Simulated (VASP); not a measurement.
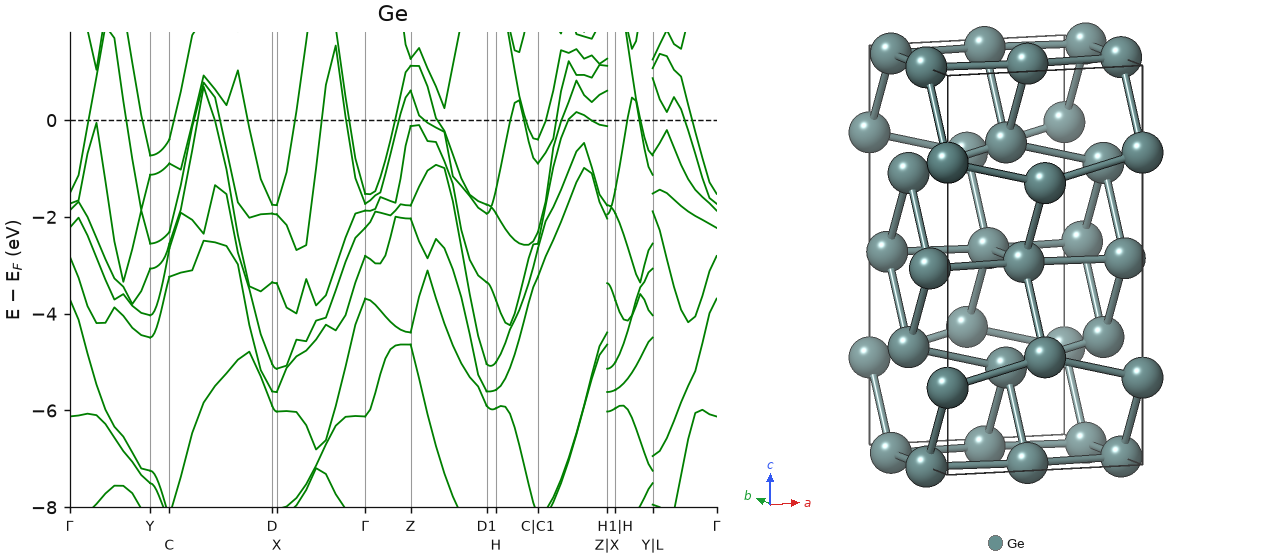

Band structure, beside the structure. Energies are counted from the Fermi level.

The material is Ge, space group Fmmm (No. 69), 4 atoms in the primitive cell; a = 5.87 Å, b = 5.75 Å, c = 3.90 Å, α = 72.06°, β = 68.71°, γ = 39.23°.

Level of theory: PBEsol, VASP PAW PBE potentials, release 64 (Ge_d), no spin polarisation, no spin-orbit coupling, 5×5×5 k mesh, 520 eV cutoff, Fermi-Dirac smearing of 0.05 eV; code VASP 6.6.1.

> Does this material conduct, going by its bands?

A metal: bands cross the Fermi level along this path.

> Which levels at Z lie nearest to the Fermi level?

At Z the nearest levels lie 0.12 eV below and 0.61 eV above the Fermi level.

The PAW data sets were made with another functional. The k mesh is thin for a metal, so its Fermi level is uncertain by some hundredths of an eV. The cell is at −4 GPa in this functional. This isn't the form of Ge at room conditions, which is diamond. Bands are joined in order of energy, so crossings between the computed points show as kinks or gaps. In reduced coordinates of the cell that was run, Y is (0.5, 0, 0.5), C is (0.5, 0.108, 0.608), D is (0.029, 0.5, 0.529), X is (0, 0.5, 0.5), Z is (0.5, 0.5, 0), D1 is (0.971, 0.5, 0.471), H is (0.91, 0.41, 0.5), C1 is (0.5, 0.892, 0.392), H1 is (0.09, 0.59, 0.5) and L is (0.5, 0.5, 0.5).

Cost: the PBEsol band structure behind this (4 atoms in its input) took 4.5 min of wall time on one MPI rank of Intel Xeon 6975P-C (Granite Rapids). The command was `mpirun -np 1 vasp_std > vasp.out`. The host was shared, so the time is rough.
